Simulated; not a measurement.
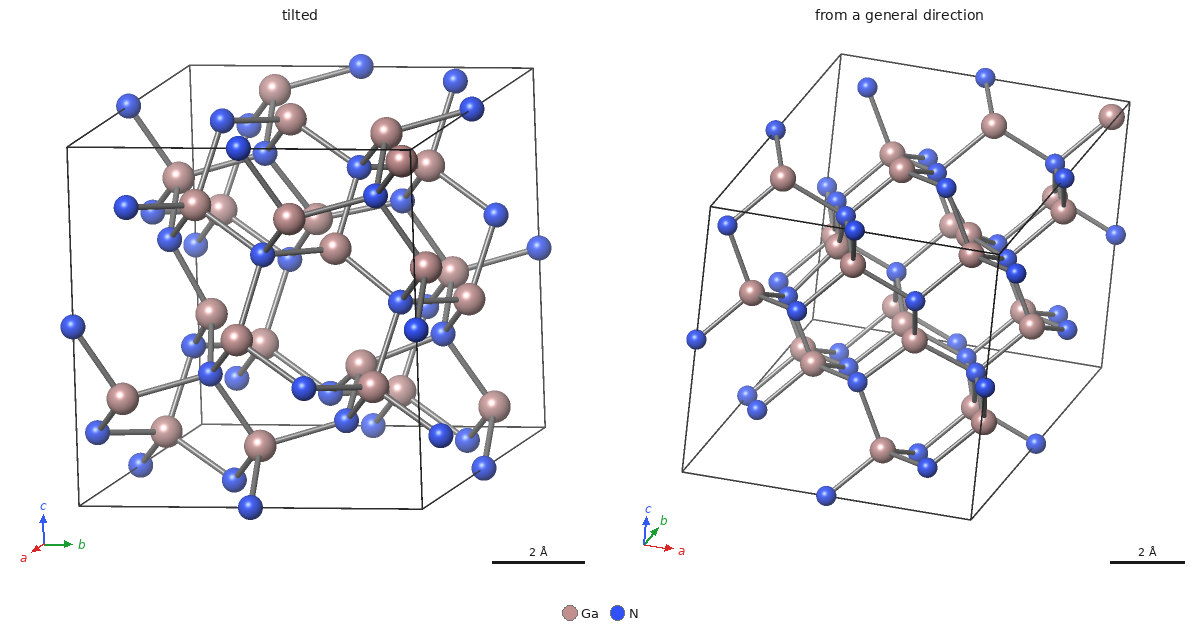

Ball-and-stick drawing of the structure, looking slightly off an axis and from a general direction. The supercell is outlined; an atom on or near a face, edge or corner is repeated at each equivalent position. The host is GaN, in a cell of 48 sites, and the cell carries a charge of +2.

Question: Spot the defect.

Answer: A nitrogen vacancy. Around the empty site lie four Ga at about 2.2 Å.

Computational set-up: DFT PBE, scalar-relativistic, plane waves, PAW, a kinetic-energy cutoff of 420 eV, k-points on a 2×2×2 grid, Gaussian smearing of 0.01 eV, collinear spins.

Question: Does a spin moment come with the defect?

Answer: Yes, a net moment of 0.8 μB per cell in this solution, though bands are partly filled on the k-mesh, so it needn't be a moment of the defect.

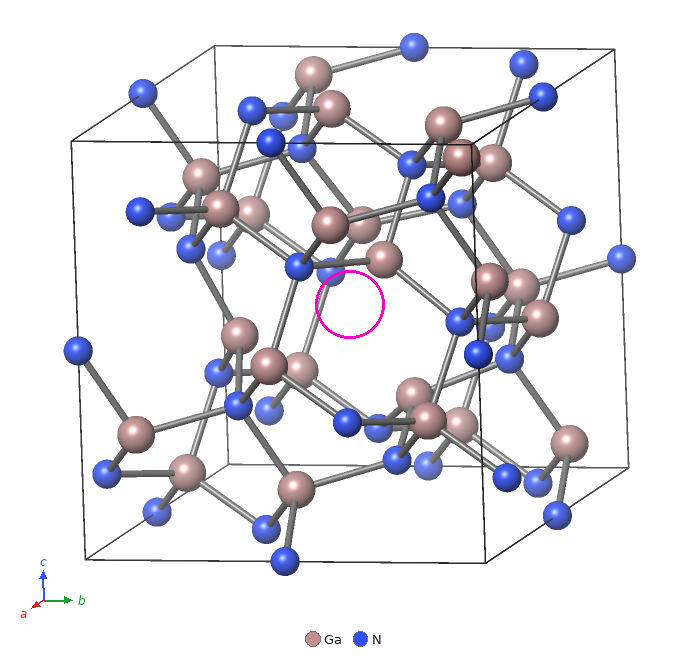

The same cell with a ring at the defect's site.

The atoms were relaxed in the host's cell with the program, DFT PBE, scalar-relativistic, plane waves, PAW.

The PBE relaxation behind this (47 atoms in its input) took 3.3 min of wall time on 4 threads of virtual AMD Turin (Zen 5), with a peak memory of 3.1 GiB. The machine was shared, so the time is rough. The program was a development build.
